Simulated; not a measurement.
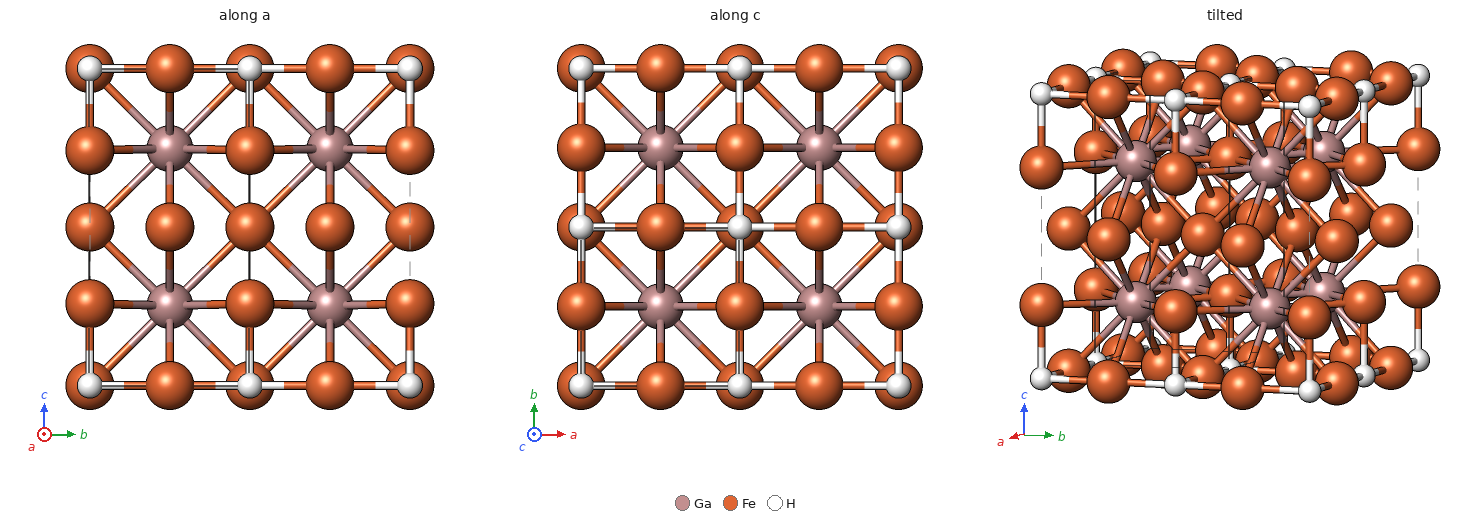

We look at a ball-and-stick model of the crystal along the a axis, along the c axis and slightly off an axis. The solid frame is a single conventional unit cell within a 2×2×1 block. Cell: a = 3.684 Å, b = 3.684 Å, c = 7.298 Å, α = 90.00°, β = 90.00°, γ = 90.00°.

What structure is drawn here?

- It has the composition Ga2Fe6H.
- Space group P4/mmm (No. 123), lattice primitive tetragonal.
- Content of the cell: 2 Ga, 6 Fe, 1 H (Z = 1).
- Ga is coordinated by twelve Fe in a cuboctahedral arrangement at about 2.6 Å. Each H atom is coordinated by six Fe in an octahedral arrangement at about 1.8 Å. Some metal-metal contacts may not be counted.
- The bonds build a three-dimensional framework.

The structure comes from a structure based on an entry of the Crystallography Open Database. The structure drawn was relaxed with DFT PBE, scalar-relativistic, plane waves, PAW.

Cost: the PBE cell relaxation behind this (9 atoms in its input) took 1.9 min of wall time on 2 threads of Arm Neoverse V2, with a peak memory of 0.85 GiB. The host was shared with other jobs. The program was a development build.
